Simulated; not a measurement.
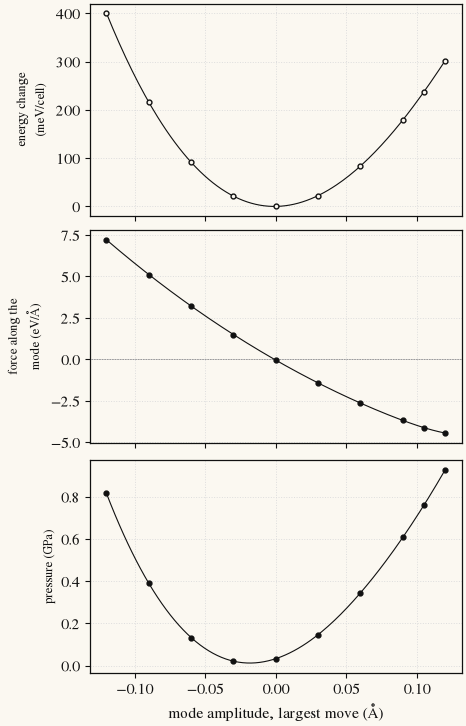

The figure shows the energy change, force along the mode and pressure against mode amplitude for SiGe, space group P6_3mc (No. 186).

Starting cell:
```xyz
4
Lattice="3.9045 0.0000 0.0000 -1.9522 3.3814 0.0000 0.0000 0.0000 6.4508" Properties=species:S:1:pos:R:3 pbc="T T T"
Si    1.9522    1.1271    5.6419
Si    0.0000    2.2542    2.4165
Ge    1.9522    1.1271    3.2279
Ge    0.0000    2.2542    0.0025
```

Displacement pattern for amplitude 1 (x, y, z for each atom, in the order of the cell):
```tsv
atom	x	y	z
Si1	0.00	0.00	1.00
Si2	0.00	0.00	1.00
Ge3	0.00	0.00	-0.39
Ge4	0.00	0.00	-0.39
```

Calculation: a normal mode of the cell frozen into a crystal at growing amplitude, by plane-wave density functional theory with PAW datasets, free energies less that of the undisturbed cell, pressure positive in compression; scalar-relativistic. Level: r2SCAN, no spin polarisation.

wave cutoff 500 eV; k mesh 12×12×4; occupations Gaussian; smearing width 0.05 eV; k shift (0, 0, 0) (mesh steps); start as given.

### Is the given structure stable along this path?

Yes: the energy rises on both sides of the starting structure, which is therefore a minimum along this path.

### What does the force along the mode do across the range?

It falls from 7.2 eV/Å at mode amplitude −0.120 Å to −4.4 eV/Å at 0.120 Å, and changes sign near −0.001 Å.

### How does the pressure vary with mode amplitude?

It goes from 0.816 GPa at mode amplitude −0.120 Å to 0.928 GPa at 0.120 Å, not monotonically, with a low of 0.021 GPa at −0.030 Å.

Keep in mind: gap closes along the scan on a mesh chosen for the insulator; reference crystal is not relaxed.

Time and hardware: 10 of the runs behind this (r2SCAN single point; inputs of 4 atoms) needed 7.8 to 19 s of wall time each (median 8.2 s), on 2 threads of AMD EPYC 7R32 (Zen 2) or Intel Xeon at 2.5 GHz (Skylake/Cascade Lake). Launch command: `dft run input.yaml --threads 2 --pin off --max-ram 5120MiB --backend cpu --events-out ev --progress --plain --runs-dir out`. The hosts were shared, so the times are rough. The program was a development build.
